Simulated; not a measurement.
Input

```
crystal:
  lattice:
    - [0.0, 3.2060256959, 3.2060256959]
    - [3.2060256959, 0.0, 3.2060256959]
    - [3.2060256959, 3.2060256959, 0.0]
  atoms:
    - { symbol: Ti, position: [0.0, 0.0, 0.0] }
    - { symbol: Ti, position: [0.25, 0.25, 0.25] }
    - { symbol: Ti, position: [0.75, 0.75, 0.75] }
    - { symbol: Si, position: [0.5, 0.5, 0.5] }
hamiltonian:
  xc: r2scan
  pseudopotentials: { kind: paw }
kpoints:
  mp_grid: { grid: [7, 7, 7] }
scf:
  occupations: { method: fermi_dirac, width: 0.05 }
output:
  forces: true
  stress: true
  eigenvalues: true
  write_density: true
  write_potential: true
  elf: true
  volumetric_format: npy
```

Launched as:

```sh
dft run input.yaml --threads 2 --pin off --max-ram 5632MiB --backend cpu --events-out ev --progress --plain --runs-dir out
```

Below, planes, directions and counts refer to the conventional cell (a = 6.41 Å, b = 6.41 Å, c = 6.41 Å, α = 90.00°, β = 90.00°, γ = 90.00°).

Space group Fm-3m; a cell that goes back to a database of computed crystals (as listed there, or changed since), not necessarily the ambient phase; computed pressure about −9 GPa in this cell.

All numbers below come from Kohn-Sham DFT of a periodic cell, r2SCAN, built-in PAW.

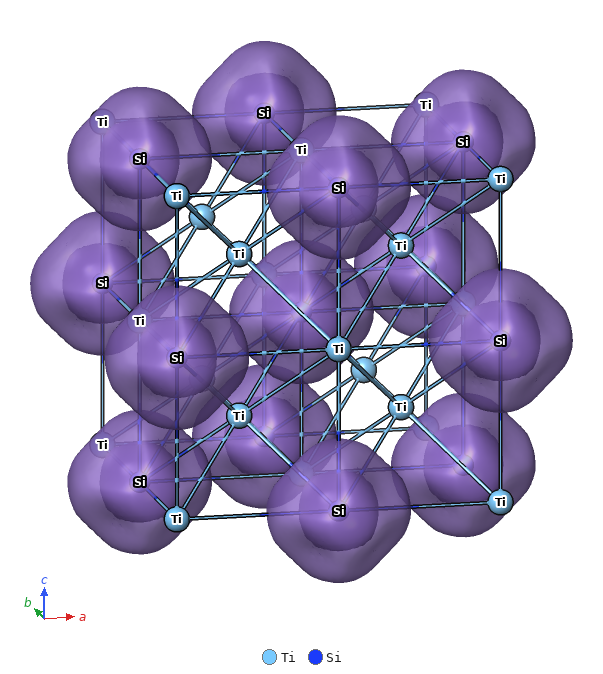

Ti$_{3}$Si. Isosurface of the electron localisation function at 0.65 (purple), seen slightly off an axis. Core shells and regions of very low density are left out. Sticks mark near contacts.

In a PAW calculation such maps are meaningful between the atoms, not at the nuclei.

Question: What do the ELF domains correspond to?

Answer: The surface consists of four regions wrapped around Si (the valence shell of each), counted in one cell of 16 atoms. Any copies at cell faces, edges or corners count once. Profiles from the grid: Ti–Ti (2.78 Å): the ELF is about 0.20 at the midpoint: no localised pair shows between them. Ti–Si (2.78 Å): the ELF peaks at about 0.70 in the valence shell of Si, 1.0 Å from its nucleus, and is about 0.35 at the midpoint.

Question: Metal or insulator at this level of theory?

Answer: It is gapless in this calculation (a metal or semimetal).

Time and hardware: the r2SCAN single point behind this (4 atoms in its input) took 9.4 s on 2 threads of AMD EPYC 7571, with a peak memory of 0.59 GiB. The host was shared with other jobs. The program was a development build.
